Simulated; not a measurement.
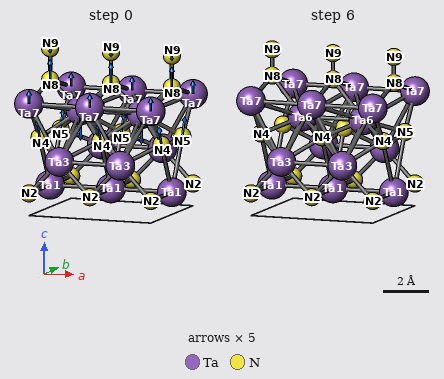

The structure of a slab of composition Ta4N5 before (left) and after (right) a constrained relaxation, at one scale. The blue arrows give the displacements, 5 times their true length.

The picture is a ball-and-stick view of the 2 × 1 repeat of the cell, outlined in the plane, without the vacuum, seen slightly off an axis.

3 atoms are held fixed.

Computed with DFT PBEsol, scalar-relativistic, plane waves, PAW; settings changed.

Input
```yaml
crystal:
  lattice:
    - [2.903587389, 0.0, 0.0]
    - [0.0, 5.2050894135, 0.0]
    - [0.0, 0.0, 23.507739661]
  atoms:
    - { symbol: Ta, position: [0.0, 0.5, 0.3615830413] }
    - { symbol: "N", position: [0.0, 0.0, 0.3615830413] }
    - { symbol: Ta, position: [0.5, 0.0, 0.4255015596] }
    - { symbol: "N", position: [0.0, 0.2521432926, 0.4609379267] }
    - { symbol: "N", position: [0.0, 0.7478567074, 0.4609379267] }
    - { symbol: Ta, position: [0.5, 0.5, 0.5076494528] }
    - { symbol: Ta, position: [0.0, 0.0, 0.5333424101] }
    - { symbol: "N", position: [0.0, 0.5, 0.5627604636] }
    - { symbol: "N", position: [0.0, 0.5, 0.6231661011] }
basis:
  ecutwfc: 420
  xc_grid: 4
kpoints:
  mp_grid: { grid: [10, 6, 1] }
hamiltonian:
  xc: pbesol
scf:
  occupations: { method: tetrahedron }
output:
  forces: true
  eigenvalues: true
relax:
  adjacent_minimum: "off"
  f_tol: 0.03
  max_steps: 70
  constraints: [{ sites: [0, 1, 2] }]
efield:
  axis: 3
  dipole_correction: true
  ramp_width: 0.04
```

Launched with:
```bash
dft run input.yaml --threads 2 --pin off --max-ram 5120MiB --backend cpu --events-out ev --progress --plain --runs-dir out
```

What changed between the two?

Answer. The energy falls by 1.998 eV per cell of the calculation in 5 accepted moves (6 points after the start). Largest force component left free by the constraints: 8.5 eV/Å at the start, 0.0075 eV/Å at the end. The line search rejected the trial step at point 3 of the run, counted from 0. The largest move is that of Ta6, 0.28 Å along the normal (−c). By element the largest moves are Ta 0.28 Å, N 0.19 Å. The lattice vectors keep their values. Some distances before and after: Ta6–N8 1.946 → 2.284 Å, N8–N9 1.420 → 1.178 Å, Ta1–N4 2.668 → 2.854 Å, Ta3–Ta6 3.241 → 3.084 Å. Among the angles between lasting bonds that change: Ta6–N8–Ta6 96.5° → 79.0°, Ta1–N4–Ta6 98.7° → 87.9°, Ta6–N4–Ta7 87.9° → 98.2°.

Limits of the set-up: the cell has an odd number of electrons but was run without spin polarisation.

Cost: the run behind this (9 atoms in its input) took 1.9 min (wall time) on 2 threads of Intel Xeon Platinum 8488C (Sapphire Rapids), with a peak memory of 0.95 GiB. The host was shared, and the program was a development build.
